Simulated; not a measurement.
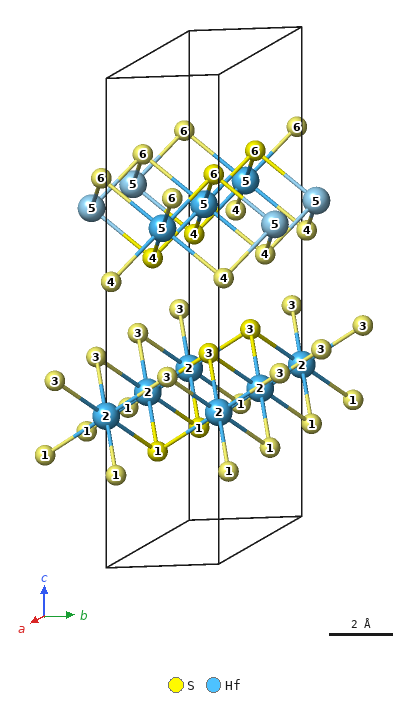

Figure 1. The starting structure (ball-and-stick view of the 2 × 1 repeat of the cell, with the vacuum cut short, seen slightly off an axis; neighbours outside the cell are drawn fainter; atoms are numbered from 1 in the order of the input). An atom can appear more than once, as a periodic image. Near neighbours in the periodic cell (some may lie outside the picture): S has 3 Hf at 2.54 to 2.55 Å; Hf has 6 S at 2.54 to 2.55 Å.

# Geometry relaxation, with input and output: HfS$_{2}$ (part 1 of 2)

- system: HfS$_{2}$ (slab, 6 atoms in the cell)
- method: DFT PBE+D3(BJ), scalar-relativistic, plane waves, PAW, PAW set soft_1, no spin polarisation

The structure derives from a Materials Project entry. The input holds or restrains some coordinates. Figures and captions count atoms from 1; the log counts them from 0 in places.

**Input**
```yaml
crystal:
  lattice:
    - [3.6183523156, 0.0, 0.0]
    - [-1.8091761578, 3.1335850252, 0.0]
    - [0.0, 0.0, 23.3215595448]
  atoms:
    - { symbol: S, position: [0.6666666667, 0.3333333333, 0.192954506] }
    - { symbol: Hf, position: [0.0, 0.0, 0.2553565273] }
    - { symbol: S, position: [0.3333333333, 0.6666666667, 0.3175828661] }
    - { symbol: S, position: [0.3333333333, 1.1666666667, 0.4534585615] }
    - { symbol: Hf, position: [1.0, 1.5, 0.5156843191] }
    - { symbol: S, position: [0.6666666667, 0.8333333333, 0.5780843276] }
basis:
  ecutwfc: 420
kpoints:
  mp_grid: { grid: [9, 9, 1] }
hamiltonian:
  xc: pbe
  pseudopotentials: { kind: paw, paw: { folder: soft_1 } }
  dispersion: d3bj
scf:
  occupations: { method: gaussian, width: 0.05 }
output:
  forces: true
  eigenvalues: true
relax:
  adjacent_minimum: "off"
  f_tol: 0.003
  max_steps: 20
  constraints: [{ site: 0 }, { sites: [1, 2, 3, 4, 5], fix: xy }]
efield:
  axis: 3
  dipole_correction: true
  ramp_width: 0.04
```

Command:
```bash
dft run input.yaml --threads 1 --pin off --max-ram 3072MiB --backend cpu --events-out ev --progress --plain --runs-dir out
```

**Output**
```
Engine: dft, aarch64-unknown-linux-gnu
Pseudopotentials: kind: paw
Pseudopotential: S, paw, valence charge 6, recommended cutoff 420 eV (normal), [file]
Pseudopotential: Hf, paw, valence charge 26, recommended cutoff 420 eV (normal), [file]
Functional definition: PBE
  parameter kappa = 0.804
  parameter beta = 0.06672455060314922
  exchange = pbe_x(kappa = kappa, mu = beta*pi^2/3)
  correlation = pbe_c(beta = beta)
Crystal: 6 atoms, lattice volume = 264.430 Å³
Basis set: ecut = 420 eV, 5093 PW (Γ), exchange–correlation on 50×50×320 points (8 copies of the dense FFT grid, shifted against one another)
Bands: 46, of which v1, the nominal top of the filled ones, is band 38 counted from 1 (37 counted from 0)
Symmetry: 2 space group operations
k-points: 25 of 81 (time reversal used)
Non-local potential: S, projectors of the file, l = 0: 2, l = 1: 2, l = 2: 1
Non-local potential: Hf, projectors of the file, l = 0: 3, l = 1: 2, l = 2: 2, l = 3: 3
PAW form: soft (Blöchl's): semilocal exchange-correlation on the pseudo side does not see the compensation charge
PAW one-centre angular grid: S, 110 points (default); XC on 64 Gauss nodes
PAW one-centre angular grid: Hf, 590 points (default); XC on 64 Gauss nodes
Initial density: superposition of atomic densities (neutral atoms: chi_scale 0, normalization atom)
Initial wavefunctions: pseudopotential atomic-orbital guess
Functional: x = pbe(κ = 0.804, μ = 0.2195149727645171), c = pbe(β = 0.06672455060314922)
SCF iter   1: F=—  HF=-35065.455358 eV  |F-HF|=—  |Δ(HF+E_count)|=         —  Δρ=3.79e-2  dr2=6.08e0  ethr=3.10e-3  p=0.000 e·Å  D=3.33e-6 V/Å  ΔV_dip=-0.00 eV  dr2_dipole=3.86e-8  V_vac-E_F(+/−)=6.74/6.74 eV  ⟨swp⟩=9.3  Hψ=5488  notcnv=0  defer=7
efield: sawtooth ramp at fractional position 0.8655 (placed from the atoms, in the widest stretch of the axis that holds none; the zero of the levels goes with the place), width 0.0400; the density the first Hamiltonian is built on has a dipole p = 0.000 e·Å; the dipole correction subtracts the counter field D = 3.33e-6 V/Å, which shifts the + side's vacuum level by -0.00 eV against the − side's; the planar-averaged density in the ramp window peaks in size at 5.8e-6 e/Å³
preconditioner: auto → Resta (q_TF=auto, 2.216 Å⁻¹)  ε∞=3.3  [insulator: Δε(μ)=2.122 eV  Ē_g=11.545 eV  σ=0.050 eV  W_gap=1.00  n_scr=58 (ndim 8)  ℏωp=17.7 eV  f_vac=0.483  D(μ)=0.00/eV (n_scr^D=0)  ε∞_Penn≈3.3  vacuum switching on, ρ_ref=9.7e-3 e/Å³]
SCF iter   2: F=—  HF=-35063.807408 eV  |F-HF|=—  |Δ(HF+E_count)|=    1.65e0  Δρ=1.52e-2  dr2=6.61e-1  ethr=3.10e-3  p=0.000 e·Å  D=2.55e-5 V/Å  ΔV_dip=-0.00 eV  dr2_dipole=1.65e-8  V_vac-E_F(+/−)=6.41/6.41 eV  ⟨swp⟩=3.6  Hψ=2497  notcnv=0  defer=58
SCF iter   3: F=—  HF=-35063.696329 eV  |F-HF|=—  |Δ(HF+E_count)|=   1.11e-1  Δρ=6.77e-3  dr2=1.04e-1  ethr=8.70e-4  p=-0.000 e·Å  D=-1.36e-5 V/Å  ΔV_dip=0.00 eV  dr2_dipole=2.26e-8  V_vac-E_F(+/−)=5.97/5.97 eV  ⟨swp⟩=2.1  Hψ=1945  notcnv=0  defer=58
SCF iter   4: F=—  HF=-35063.687148 eV  |F-HF|=—  |Δ(HF+E_count)|=   9.18e-3  Δρ=3.31e-3  dr2=1.87e-2  ethr=1.36e-4  p=0.000 e·Å  D=1.38e-5 V/Å  ΔV_dip=-0.00 eV  dr2_dipole=8.95e-9  V_vac-E_F(+/−)=5.87/5.87 eV  ⟨swp⟩=3.0  Hψ=2247  notcnv=0  defer=58
SCF iter   5: F=—  HF=-35063.689601 eV  |F-HF|=—  |Δ(HF+E_count)|=   2.45e-3  Δρ=6.84e-4  dr2=1.30e-3  ethr=2.46e-5  p=-0.000 e·Å  D=-8.69e-6 V/Å  ΔV_dip=0.00 eV  dr2_dipole=1.48e-8  V_vac-E_F(+/−)=5.78/5.78 eV  ⟨swp⟩=2.0  Hψ=1726  notcnv=0  defer=58
SCF iter   6: F=—  HF=-35063.689727 eV  |F-HF|=—  |Δ(HF+E_count)|=   1.26e-4  Δρ=2.04e-4  dr2=1.72e-4  ethr=1.71e-6  p=0.000 e·Å  D=1.90e-5 V/Å  ΔV_dip=-0.00 eV  dr2_dipole=1.08e-8  V_vac-E_F(+/−)=5.75/5.75 eV  ⟨swp⟩=2.2  Hψ=1974  notcnv=0  defer=58
SCF iter   7: F=—  HF=-35063.689851 eV  |F-HF|=—  |Δ(HF+E_count)|=   1.24e-4  Δρ=1.08e-4  dr2=1.18e-4  ethr=2.27e-7  p=-0.000 e·Å  D=-6.83e-6 V/Å  ΔV_dip=0.00 eV  dr2_dipole=1.45e-8  V_vac-E_F(+/−)=5.73/5.73 eV  ⟨swp⟩=2.2  Hψ=1871  notcnv=0  defer=58
SCF iter   8: F=—  HF=-35063.689862 eV  |F-HF|=—  |Δ(HF+E_count)|=   1.10e-5  Δρ=4.09e-5  dr2=1.76e-5  ethr=1.55e-7  p=0.000 e·Å  D=1.26e-5 V/Å  ΔV_dip=-0.00 eV  dr2_dipole=2.52e-9  V_vac-E_F(+/−)=5.74/5.74 eV  ⟨swp⟩=2.0  Hψ=1362  notcnv=0  defer=58
SCF iter   9: F=—  HF=-35063.689865 eV  |F-HF|=—  |Δ(HF+E_count)|=   2.63e-6  Δρ=8.83e-6  dr2=5.67e-7  ethr=2.31e-8  p=0.000 e·Å  D=5.71e-6 V/Å  ΔV_dip=-0.00 eV  dr2_dipole=8.28e-11  V_vac-E_F(+/−)=5.73/5.73 eV  ⟨swp⟩=2.2  Hψ=1765  notcnv=0  defer=58
SCF iter  10: F=-35063.689865 eV  HF=-35063.689865 eV  |F-HF|=6.42e-9  |Δ(HF+E_count)|=   2.66e-7  Δρ=1.99e-6  dr2=2.08e-8  ethr=2.96e-10  p=0.000 e·Å  D=1.20e-5 V/Å  ΔV_dip=-0.00 eV  dr2_dipole=1.98e-9  V_vac-E_F(+/−)=5.73/5.73 eV  ⟨swp⟩=15.8  Hψ=6233  notcnv=0
SCF 1 converged in 10 iterations: F = -35063.689865 eV  dr2 = 2.08e-8
  greatest PAW one-centre occupation: 0.999 electrons in one spin orbital (limit 2), on the Hf atom at site 4 (counted from 0), in its partial waves of l = 0
relax step   1: F+E_penalty+E_count = -35063.68986507 eV  Δ(F+E_penalty+E_count) = +0.000e0 eV  max|allowed force component| = 4.590e-2 eV/Å  Δτ_max = 0.0000 Å  (10 SCF iters, dr2 threshold 2.25e-7 eV, accepted)
Initial density: handed on by an earlier stage of this run
Initial wavefunctions: those handed on with the density
iter 1 solved again at ethr=1.71e-4 eV; its pass at ethr=3.10e-3 eV (dr2=1.30e-1 eV) is discarded
SCF iter   1: F=—  HF=-35063.705431 eV  |F-HF|=—  |Δ(HF+E_count)|=         —  Δρ=7.25e-3  dr2=1.31e-1  ethr=1.71e-4  p=0.000 e·Å  D=7.64e-6 V/Å  ΔV_dip=-0.00 eV  dr2_dipole=5.68e-3  V_vac-E_F(+/−)=5.72/5.72 eV  ⟨swp⟩=2.0  Hψ=4736  notcnv=0  defer=59
efield: sawtooth ramp at fractional position 0.8655 (handed on by an earlier solve), width 0.0400; the density the first Hamiltonian is built on has a dipole p = 0.000 e·Å; the dipole correction subtracts the counter field D = 7.64e-6 V/Å, which shifts the + side's vacuum level by -0.00 eV against the − side's; the planar-averaged density in the ramp window peaks in size at 1.9e-6 e/Å³
preconditioner: auto → Resta (q_TF=auto, 2.216 Å⁻¹)  ε∞=3.3  [insulator: Δε(μ)=1.138 eV  Ē_g=11.712 eV  σ=0.050 eV  W_gap=1.00  n_scr=58 (ndim 8)  ℏωp=17.7 eV  f_vac=0.499  D(μ)=0.00/eV (n_scr^D=0)  ε∞_Penn≈3.3  vacuum switching on, ρ_ref=9.9e-3 e/Å³]
SCF iter   2: F=—  HF=-35063.693991 eV  |F-HF|=—  |Δ(HF+E_count)|=   1.14e-2  Δρ=3.53e-3  dr2=3.86e-2  ethr=1.71e-4  p=0.019 e·Å  D=1.33e-2 V/Å  ΔV_dip=-0.31 eV  dr2_dipole=4.90e-3  V_vac-E_F(+/−)=5.50/5.81 eV  ⟨swp⟩=3.0  Hψ=1565  notcnv=0  defer=59
SCF iter   3: F=—  HF=-35063.692253 eV  |F-HF|=—  |Δ(HF+E_count)|=   1.74e-3  Δρ=2.24e-3  dr2=1.62e-2  ethr=5.08e-5  p=-0.002 e·Å  D=-1.71e-3 V/Å  ΔV_dip=0.04 eV  dr2_dipole=1.70e-3  V_vac-E_F(+/−)=5.75/5.71 eV  ⟨swp⟩=2.5  Hψ=1989  notcnv=0  defer=59
SCF iter   4: F=—  HF=-35063.691604 eV  |F-HF|=—  |Δ(HF+E_count)|=   6.49e-4  Δρ=3.32e-4  dr2=2.17e-4  ethr=2.13e-5  p=0.002 e·Å  D=1.23e-3 V/Å  ΔV_dip=-0.03 eV  dr2_dipole=2.10e-5  V_vac-E_F(+/−)=5.71/5.74 eV  ⟨swp⟩=2.0  Hψ=1617  notcnv=0  defer=59
SCF iter   5: F=—  HF=-35063.691714 eV  |F-HF|=—  |Δ(HF+E_count)|=   1.10e-4  Δρ=1.50e-4  dr2=2.03e-4  ethr=2.85e-7  p=-0.000 e·Å  D=-2.14e-4 V/Å  ΔV_dip=0.00 eV  dr2_dipole=4.04e-5  V_vac-E_F(+/−)=5.73/5.72 eV  ⟨swp⟩=2.9  Hψ=2097  notcnv=0  defer=59
SCF iter   6: F=—  HF=-35063.691693 eV  |F-HF|=—  |Δ(HF+E_count)|=   2.13e-5  Δρ=6.51e-5  dr2=9.31e-6  ethr=2.67e-7  p=0.001 e·Å  D=5.78e-4 V/Å  ΔV_dip=-0.01 eV  dr2_dipole=1.01e-6  V_vac-E_F(+/−)=5.72/5.73 eV  ⟨swp⟩=2.0  Hψ=1325  notcnv=0  defer=59
SCF iter   7: F=—  HF=-35063.691749 eV  |F-HF|=—  |Δ(HF+E_count)|=   5.60e-5  Δρ=1.70e-5  dr2=1.46e-6  ethr=1.22e-8  p=0.001 e·Å  D=4.10e-4 V/Å  ΔV_dip=-0.01 eV  dr2_dipole=5.59e-8  V_vac-E_F(+/−)=5.72/5.73 eV  ⟨swp⟩=2.2  Hψ=1721  notcnv=0  defer=59
iter 8 did not close the SCF: its close was put off until two iterations running show no level that it waits for move by more than its bar (scf_convergence_deferred on its scf_iter line)
SCF iter   8: F=-35063.691749 eV  HF=-35063.691749 eV  |F-HF|=2.78e-8  |Δ(HF+E_count)|=   1.33e-7  Δρ=6.97e-6  dr2=9.77e-8  ethr=1.73e-10  p=0.001 e·Å  D=4.26e-4 V/Å  ΔV_dip=-0.01 eV  dr2_dipole=1.32e-9  V_vac-E_F(+/−)=5.72/5.73 eV  ⟨swp⟩=13.1  Hψ=6846  notcnv=0
iter 9 did not close the SCF: its close was put off until two iterations running show no level that it waits for move by more than its bar (scf_convergence_deferred on its scf_iter line)
SCF iter   9: F=-35063.691749 eV  HF=-35063.691749 eV  |F-HF|=2.81e-9  |Δ(HF+E_count)|=   1.53e-8  Δρ=2.98e-6  dr2=2.00e-8  ethr=1.29e-10  p=0.001 e·Å  D=4.26e-4 V/Å  ΔV_dip=-0.01 eV  dr2_dipole=3.28e-10  V_vac-E_F(+/−)=5.72/5.73 eV  ⟨swp⟩=3.1  Hψ=4954  notcnv=0
SCF iter  10: F=-35063.691749 eV  HF=-35063.691749 eV  |F-HF|=1.02e-10  |Δ(HF+E_count)|=   1.03e-8  Δρ=9.73e-7  dr2=3.27e-9  ethr=2.63e-11  p=0.001 e·Å  D=4.25e-4 V/Å  ΔV_dip=-0.01 eV  dr2_dipole=1.74e-11  V_vac-E_F(+/−)=5.72/5.73 eV  ⟨swp⟩=2.9  Hψ=4215  notcnv=0
SCF 2 converged in 10 iterations: F = -35063.691749 eV  dr2 = 3.27e-9
  greatest PAW one-centre occupation: 0.999 electrons in one spin orbital (limit 2), on the Hf atom at site 1 (counted from 0), in its partial waves of l = 0
relax step   2: F+E_penalty+E_count = -35063.69174902 eV  Δ(F+E_penalty+E_count) = -1.884e-3 eV  max|allowed force component| = 1.167e-1 eV/Å  Δτ_max = 0.1728 Å  (10 SCF iters, dr2 threshold 1.32e-7 eV, accepted)
SCF iter   1: F=—  HF=-35063.693822 eV  |F-HF|=—  |Δ(HF+E_count)|=         —  Δρ=9.85e-4  dr2=2.96e-3  ethr=3.28e-5  p=0.001 e·Å  D=4.24e-4 V/Å  ΔV_dip=-0.01 eV  dr2_dipole=6.70e-5  V_vac-E_F(+/−)=5.73/5.74 eV  ⟨swp⟩=3.1  Hψ=2464  notcnv=0  defer=58
efield: sawtooth ramp at fractional position 0.8655 (handed on by an earlier solve), width 0.0400; the density the first Hamiltonian is built on has a dipole p = 0.001 e·Å; the dipole correction subtracts the counter field D = 4.24e-4 V/Å, which shifts the + side's vacuum level by -0.01 eV against the − side's; the planar-averaged density in the ramp window peaks in size at 3.8e-6 e/Å³
preconditioner: auto → Resta (q_TF=auto, 2.216 Å⁻¹)  ε∞=3.3  [insulator: Δε(μ)=1.141 eV  Ē_g=11.716 eV  σ=0.050 eV  W_gap=1.00  n_scr=58 (ndim 8)  ℏωp=17.7 eV  f_vac=0.499  D(μ)=0.00/eV (n_scr^D=0)  ε∞_Penn≈3.3  vacuum switching on, ρ_ref=1.0e-2 e/Å³]
SCF iter   2: F=—  HF=-35063.693458 eV  |F-HF|=—  |Δ(HF+E_count)|=   3.64e-4  Δρ=4.76e-4  dr2=7.15e-4  ethr=3.90e-6  p=-0.002 e·Å  D=-1.08e-3 V/Å  ΔV_dip=0.03 eV  dr2_dipole=3.73e-5  V_vac-E_F(+/−)=5.75/5.73 eV  ⟨swp⟩=2.0  Hψ=1623  notcnv=0  defer=58
SCF iter   3: F=—  HF=-35063.693438 eV  |F-HF|=—  |Δ(HF+E_count)|=   2.05e-5  Δρ=2.98e-4  dr2=2.83e-4  ethr=9.41e-7  p=0.000 e·Å  D=2.34e-4 V/Å  ΔV_dip=-0.01 eV  dr2_dipole=1.56e-5  V_vac-E_F(+/−)=5.72/5.73 eV  ⟨swp⟩=2.3  Hψ=1565  notcnv=0  defer=58
SCF iter   4: F=—  HF=-35063.693426 eV  |F-HF|=—  |Δ(HF+E_count)|=   1.19e-5  Δρ=5.79e-5  dr2=1.32e-5  ethr=3.72e-7  p=-0.000 e·Å  D=-2.01e-4 V/Å  ΔV_dip=0.00 eV  dr2_dipole=1.80e-6  V_vac-E_F(+/−)=5.73/5.72 eV  ⟨swp⟩=2.0  Hψ=1433  notcnv=0  defer=58
SCF iter   5: F=—  HF=-35063.693426 eV  |F-HF|=—  |Δ(HF+E_count)|=   4.12e-7  Δρ=2.28e-5  dr2=1.42e-6  ethr=1.73e-8  p=0.000 e·Å  D=4.13e-5 V/Å  ΔV_dip=-0.00 eV  dr2_dipole=2.74e-7  V_vac-E_F(+/−)=5.72/5.73 eV  ⟨swp⟩=2.7  Hψ=1879  notcnv=0  defer=58
SCF iter   6: F=-35063.693426 eV  HF=-35063.693426 eV  |F-HF|=4.68e-7  |Δ(HF+E_count)|=   2.21e-7  Δρ=9.58e-6  dr2=4.53e-7  ethr=1.12e-9  p=-0.000 e·Å  D=-4.84e-5 V/Å  ΔV_dip=0.00 eV  dr2_dipole=1.17e-7  V_vac-E_F(+/−)=5.73/5.72 eV  ⟨swp⟩=13.2  Hψ=6119  notcnv=0
SCF 3 converged in 6 iterations: F = -35063.693426 eV  dr2 = 4.53e-7
relax step   3: F+E_penalty+E_count = -35063.69342584 eV  Δ(F+E_penalty+E_count) = -1.677e-3 eV  max|allowed force component| = 3.374e-3 eV/Å  Δτ_max = 0.0247 Å  (6 SCF iters, dr2 threshold 8.51e-7 eV, accepted)
iter 1 solved again at ethr=5.94e-10 eV; its pass at ethr=3.10e-3 eV (dr2=4.51e-7 eV) is discarded
SCF iter   1: F=—  HF=-35063.693445 eV  |F-HF|=—  |Δ(HF+E_count)|=         —  Δρ=9.58e-6  dr2=4.53e-7  ethr=5.94e-10  p=-0.000 e·Å  D=-4.84e-5 V/Å  ΔV_dip=0.00 eV  dr2_dipole=1.17e-7  V_vac-E_F(+/−)=5.73/5.72 eV  ⟨swp⟩=1.0  Hψ=2900  notcnv=0
efield: sawtooth ramp at fractional position 0.8655 (handed on by an earlier solve), width 0.0400; the density the first Hamiltonian is built on has a dipole p = -0.000 e·Å; the dipole correction subtracts the counter field D = -4.84e-5 V/Å, which shifts the + side's vacuum level by +0.00 eV against the − side's; the planar-averaged density in the ramp window peaks in size at 3.9e-6 e/Å³
preconditioner: auto → Resta (q_TF=auto, 2.216 Å⁻¹)  ε∞=3.3  [insulator: Δε(μ)=1.145 eV  Ē_g=11.715 eV  σ=0.050 eV  W_gap=1.00  n_scr=58 (ndim 8)  ℏωp=17.7 eV  f_vac=0.499  D(μ)=0.00/eV (n_scr^D=0)  ε∞_Penn≈3.3  vacuum switching on, ρ_ref=1.0e-2 e/Å³]
SCF iter   2: F=—  HF=-35063.693426 eV  |F-HF|=—  |Δ(HF+E_count)|=   1.85e-5  Δρ=5.13e-6  dr2=1.58e-7  ethr=5.94e-10  p=0.000 e·Å  D=1.67e-5 V/Å  ΔV_dip=-0.00 eV  dr2_dipole=3.80e-8  V_vac-E_F(+/−)=5.72/5.73 eV  ⟨swp⟩=2.0  Hψ=1852  notcnv=0
SCF iter   3: F=—  HF=-35063.693426 eV  |F-HF|=—  |Δ(HF+E_count)|=   9.58e-9  Δρ=3.26e-6  dr2=1.59e-8  ethr=2.07e-10  p=-0.000 e·Å  D=-8.02e-6 V/Å  ΔV_dip=0.00 eV  dr2_dipole=6.69e-10  V_vac-E_F(+/−)=5.73/5.72 eV  ⟨swp⟩=2.0  Hψ=1310  notcnv=0
SCF iter   4: F=-35063.693426 eV  HF=-35063.693426 eV  |F-HF|=1.76e-9  |Δ(HF+E_count)|=   1.75e-8  Δρ=8.00e-7  dr2=2.36e-9  ethr=1.18e-11  p=0.000 e·Å  D=3.09e-7 V/Å  ΔV_dip=-0.00 eV  dr2_dipole=3.97e-10  V_vac-E_F(+/−)=5.72/5.73 eV  ⟨swp⟩=5.3  Hψ=4990  notcnv=0
SCF 4 converged in 4 iterations: F = -35063.693426 eV  dr2 = 2.36e-9
relax step   4: F+E_penalty+E_count = -35063.69342630 eV  Δ(F+E_penalty+E_count) = -4.560e-7 eV  max|allowed force component| = 3.541e-3 eV/Å  Δτ_max = 0.0000 Å  (4 SCF iters, accepted)
```

A run of the PBE+D3(BJ) relaxation behind this (6 atoms in its input) took 2.5 min on one thread of Intel Xeon Platinum 8259CL (Skylake/Cascade Lake), with a peak memory of 0.63 GiB. The host was shared, and the program was a development build.
